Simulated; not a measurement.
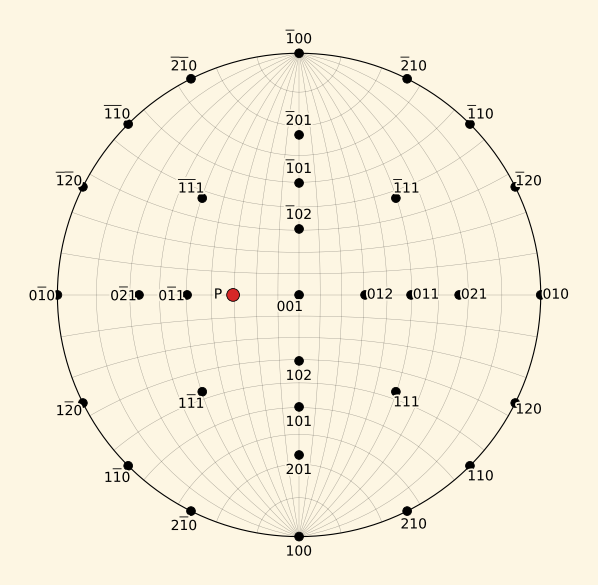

For ZnPd, the end point of a relaxation with DFT PBEsol, scalar-relativistic, plane waves, PAW: stereographic projection of plane normals (upper hemisphere) centred on (0 0 1). All values are computed from the atomic coordinates in the standard setting (tolerance 0.002 Å).

a = 2.853 Å, b = 2.853 Å, c = 3.366 Å, α = 90.00°, β = 90.00°, γ = 90.00°.

Q: Index the pole marked P.

A: P is (0 −1 2), 30.5° from the centre.

Q: What is the angle between the normals of (−1 0 1) and (0 0 1), and what are their d_hkl = 1/|g|?

A: 49.7°; d = 2.177 Å and 3.366 Å.

Time and hardware: a run of the PBEsol cell relaxation behind this (2 atoms in its input) took 53 s of wall time on one thread (processor not recorded). The program was a development build.
